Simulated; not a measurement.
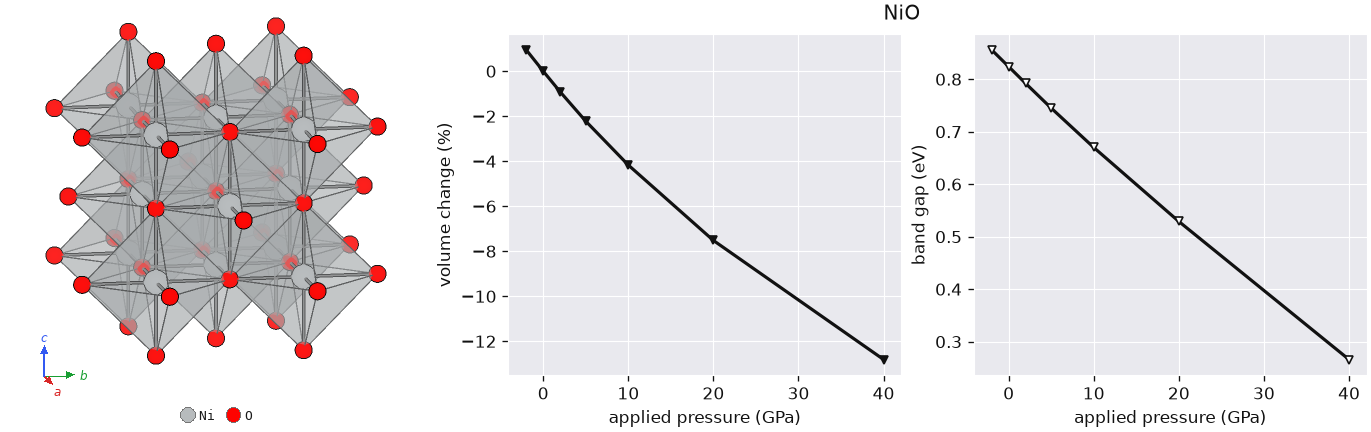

Calculation: volume, enthalpy and cell of a crystal along a series of hydrostatic pressures at zero temperature, keeping its symmetry; changes are against the given cell; the k mesh follows the cell and the gap; plane waves with PAW datasets, Γ-centred k mesh. Level: r2SCAN, collinear spin. The state reached is ferromagnetic.

- wave cutoff: 500 eV
- occupations: Gaussian
- k mesh at zero pressure: 12×12×12
- smearing width at zero pressure: 0.02 eV

Cell as given: a = 2.962 Å, b = 2.962 Å, c = 2.962 Å, α = 60.00°, β = 60.00°, γ = 60.00°; 2 atoms.

**Figure.** Volume change and band gap against applied pressure for NiO, space group Fm-3m (No. 225). The conventional cell is drawn beside the plot.

The volume change falls from 0.95 % at applied pressure −2 GPa to −12.81 % at 40 GPa. The band gap stays open and runs from 0.856 eV at applied pressure −2 GPa to 0.266 eV at 40 GPa.

Keep in mind: a crossing between the sampled k points may be missed; another magnetic order may lie lower; state may not be the lowest.

One of the inputs:
```
crystal:
  lattice:
    - [0.0, 2.0787175406, 2.0787175406]
    - [2.0787175406, 0.0, 2.0787175406]
    - [2.0787175406, 2.0787175406, 0.0]
  atoms:
    - { symbol: Ni, position: [0.0, 0.0, 0.0], spin: 1.83 }
    - { symbol: O, position: [0.5, 0.5, 0.5], spin: 0.31 }
basis:
  ecutwfc: 500
kpoints:
  mp_grid: { grid: [12, 12, 12] }
hamiltonian:
  xc: r2scan
scf:
  occupations: { method: gaussian, width: 0.02 }
output:
  forces: true
  stress: true
  eigenvalues: true
  populations: true
magnetization:
  spin_polarized: true
relax:
  adjacent_minimum: "off"
  f_tol: 0.008
  max_steps: 50
  cell: { stress_tol: 0.08, p_target: 5.0 }
```

Launched with:
```bash
dft run input.yaml --threads 1 --pin off --max-ram 2560MiB --backend cpu --events-out ev --progress --plain --runs-dir out
```

Time and hardware: 7 timed runs behind this (inputs of 2 atoms) took 19 to 59 s of wall time each (median 34 s), on one thread of Arm Neoverse V2 or Intel Xeon Platinum 8259CL (Skylake/Cascade Lake). Of these: r2SCAN cell relaxation, 45 s. The hosts were shared, and the program was a development build.
